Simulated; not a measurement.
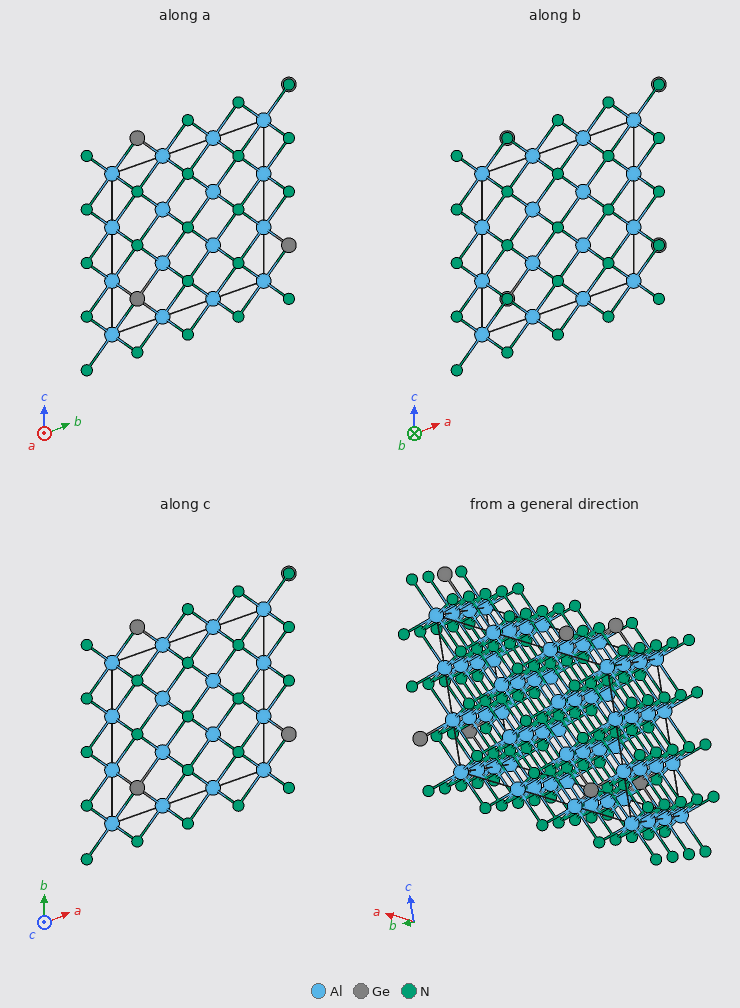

Shown here is a ball-and-stick view of the crystal, taken along the a axis, along the b axis, along the c axis and from a general direction. The outline marks the simulation cell. Some atoms of the next cells are drawn as well.

Sticks mark Al–Ge up to 3.13 Å, Al–N up to 2.48 Å (cut-off distances).

The composition is Al₂₇GeN₂₆.

### To which atoms is each Ge bonded?

Each Ge has six Al in an octahedral arrangement.

### Describe the environment of the N atoms.

Each N has six Al in an octahedral arrangement.

### In how many dimensions do the bonds extend?

The bonds build a three-dimensional framework.

Starting structure: an entry, possibly a prediction, of the Crystallography Open Database, repeated into a supercell with a point defect put in. Earlier steps of the study may have refined or changed the cell and positions. It was run through an electronic-structure code as a DFT input.

At this level of theory the cell isn't at rest (compressed, at 44 GPa and force components up to 6.1 eV/Å), so its distances can differ from those at equilibrium, the more so the softer the solid.

Run time: the run behind this (54 atoms in its input) needed 37 s of wall time on one thread of Intel Xeon Platinum 8488C (Sapphire Rapids), with a peak memory of 1 GiB. The command was `dft run input.yaml --threads 1 --pin off --max-ram 3072MiB --backend cpu --events-out ev --progress --plain --runs-dir out`. The host was shared, and the program was a development build.
